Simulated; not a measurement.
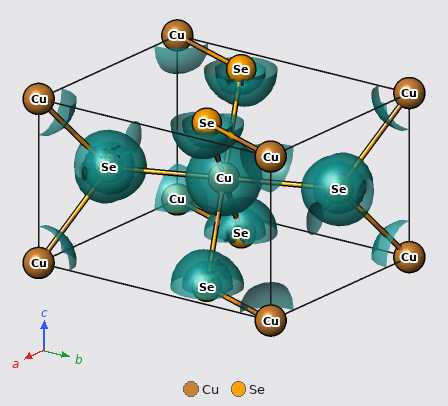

*CuSe₂. Density of the Kohn–Sham states from −6.5 to +2.8 eV about the Fermi level (a separate group of bands that crosses the Fermi level), scaled to one electron a cell: teal surface at 0.015 1/Å³, in the conventional cell seen at an oblique angle.*

Space group Pnnm; not relaxed (largest force 0.4 eV/Å); the calculation finds a residual pressure of about 2 GPa at this fixed cell; spin-polarised.

Method: DFT PBE, scalar-relativistic, plane waves, PAW.

In a PAW calculation such maps are meaningful between the atoms, not at the nuclei.

**Which atoms and orbitals make up these states?**

Projected on a minimal set of atomic orbitals (Löwdin), they are Se 4p (50 %) and Cu 3d (45 %).
In space (atomic cells sized by Bader volumes) the density divides as Se about 50 % and Cu about 50 %.
The group holds 44 electrons when full, in the cell of the calculation (6 atoms).
Little of the density lies between the atoms' surroundings.

Timing: of two timed runs behind this (inputs of 6 atoms), the shorter needed 2.4 min of wall time and the longer 2.7 min, on 2 threads of Intel Xeon at 2.5 GHz (Skylake/Cascade Lake). The hosts were shared, and the program was a development build.
